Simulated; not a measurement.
## Cd₂₇Te₂₆H (charge +1): field-gradient calculation (part 3 of 3)

The same run, continued: Cd₂₇Te₂₆H (defect cell, 54 atoms in the cell, total charge +1); DFT, PBE, plane waves, PAW, no spin polarisation; cutoff 420 eV, 2×2×2 k-mesh, Fermi–Dirac smearing of 0.01 eV. The structure derives from an entry of the Crystallography Open Database. Some settings of this run were made unusual or wrong on purpose.

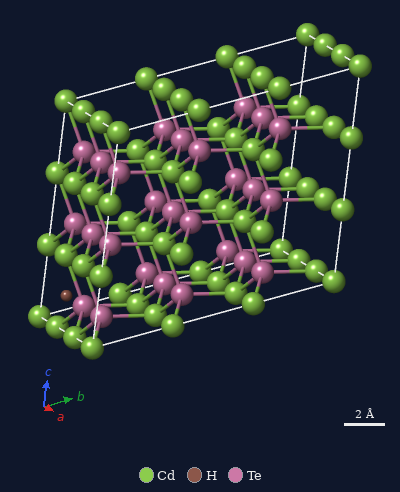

The input geometry (ball-and-stick view of the cell of the calculation, seen slightly off an axis).

**What the run reported**

```json
{"quantity": "outcome", "value": "converged"}
{"quantity": "electrons treated", "value": "956"}
{"quantity": "free energy", "value": "−404393.2495 eV"}
{"quantity": "Fermi energy", "value": "8.179 eV"}
{"quantity": "gap on the k-point mesh", "value": "1.02 eV"}
{"quantity": "pressure", "value": "3.76 GPa"}
{"quantity": "field gradient V_zz (10²¹ V/m²)", "value": "Cd 14.75, Cd 14.75, Cd −1.03, Cd 14.75, Cd −0.49, Cd −0.49, Cd −1.03, Cd −0.49 (the first 8 of 54 sites)"}
{"quantity": "largest force (length of the vector)", "value": "0.331 eV/Å"}
{"quantity": "hardware", "value": "4 threads of Arm Neoverse V1, 24 GiB of memory available, shared host"}
{"quantity": "wall time", "value": "3.7 min (CPU time 14 min)"}
{"quantity": "peak memory", "value": "5.9 GiB"}
```

**Remarks**

A setting was made wrong on purpose: an extremely tight threshold (`scf.convergence.dr2_threshold`). The threshold was met all the same, at the cost of more iterations. Notes on the run: the field gradients leave out spin–orbit coupling.
